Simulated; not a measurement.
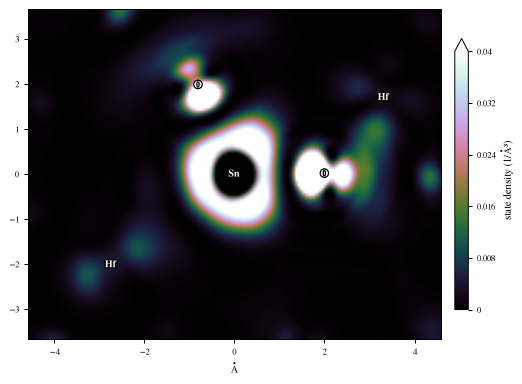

*Sn on a hafnium site in HfO2 (48-site supercell, relaxed). Density of the Kohn–Sham states between +1.78 and +2.39 eV from the Fermi level (set midway between the highest filled and lowest empty level), scaled to one electron: a map on a plane through the defect site (centre) and two of its neighbours; periodic copies of the defect may show near the edges.*

Host space group P2_12_12; k mesh 2×2×2, Gaussian smearing of 0.05 eV; spin-polarised. The host cell comes from a database of computed structures, not from a measurement. Periodic copies of the defect are only 8.7 Å apart, so its states may overlap. The defect started at one place with small seeded moments; other sites and spin states weren't tried.

Method: DFT PBE, scalar-relativistic, plane waves, PAW.

Core electrons are frozen (PAW), so the fields are smoothed inside the atomic spheres.

### Is this a localised defect state, and where does it sit?

The summed density of these states is partly localised: about 55 % of it stands above the even share that like atoms far from the site hold, and about 55 % lies on the eight atoms within 2.3 Å of the site, out of 48. The largest shares are on the Sn atom at the site (20 %) and one O atom 2.0 Å from the site (10 %).
- Shares are sums over atomic cells sized by the Bader volumes.
- Projected on a minimal set of atomic orbitals, a measure other than the cells, its character is Hf 5d (35 %), Sn 5s (30 %) and O 2p (20 %).
- The window holds 2.2 one-electron states a cell.
- The perfect supercell's gap on this k mesh is 3.9 eV (semilocal functionals narrow gaps, and a coarse mesh can miss the band edges).

Run times: 5.5 min (state densities), 16 s (perfect supercell) and 3.1 min (neutral defect), on 4 threads of Intel(R) Xeon(R) Platinum 8488C (Sapphire Rapids), with other jobs on the host.
